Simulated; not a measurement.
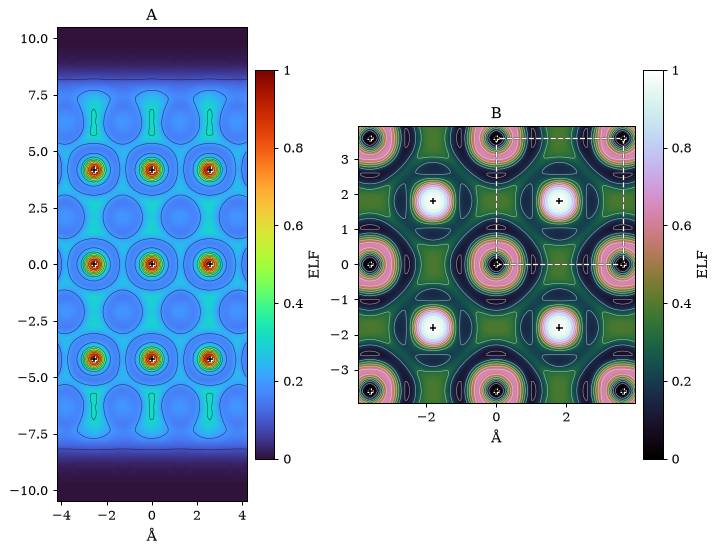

The electron localisation function of 2 systems, each on a plane through atoms (crosses mark nuclei in the plane).

Method: DFT PBE, scalar-relativistic, plane waves, PAW.

System 1: TiCo₃, the (001) plane of the conventional cell. Space group Pm-3m; spin-polarised.

```
Ti Co
1.0
     3.60474    0.00000    0.00000
     0.00000    3.60474    0.00000
     0.00000    0.00000    3.60474
Ti Co
1 3
Direct
  0.00000 0.00000 0.00000
  0.00000 0.50000 0.50000
  0.50000 0.00000 0.50000
  0.50000 0.50000 0.00000
```

System 2: Cu (slab), the (010) plane of the calculation cell, a cut from vacuum to vacuum. Computed without spin polarisation.

```cif
data_structure
_symmetry_space_group_name_H-M 'P 1'
_symmetry_Int_Tables_number 1
_cell_length_a 2.5680
_cell_length_b 2.5680
_cell_length_c 27.5806
_cell_angle_alpha 90.000
_cell_angle_beta 90.000
_cell_angle_gamma 120.000
_cell_volume 157.52
loop_
_atom_site_label
_atom_site_type_symbol
_atom_site_fract_x
_atom_site_fract_y
_atom_site_fract_z
_atom_site_occupancy
Cu1 Cu 0.66667 0.33333 0.27193 1
Cu2 Cu 0.33333 0.66667 0.34795 1
Cu3 Cu 0.66667 0.33333 0.42398 1
Cu4 Cu 0.33333 0.66667 0.50000 1
Cu5 Cu 0.66667 0.33333 0.57602 1
Cu6 Cu 0.33333 0.66667 0.65205 1
Cu7 Cu 0.66667 0.33333 0.72807 1
```

### Match each panel to its system.

Panel A is system 2, Cu: the plane holds Cu. Cu–Cu (2.57 Å): the ELF is about 0.20 at the midpoint; no shared electron pair shows on this line. Panel B is system 1, TiCo₃: the plane holds Ti and Co. Ti–Co (2.55 Å): the ELF is about 0.25 at the midpoint; no shared electron pair shows on this line.

Wall-clock times: PBE single point (7 atoms), 43 s; PBE cell relaxation (4 atoms), 85 s. They ran on one thread of virtual AMD Turin (Zen 5). Launch command: `dft run input.yaml --threads 1 --pin off --max-ram 2560MiB --backend cpu --events-out ev --progress --plain --runs-dir out`. This isn't a like-for-like benchmark. The hosts were shared, and the program was a development build.
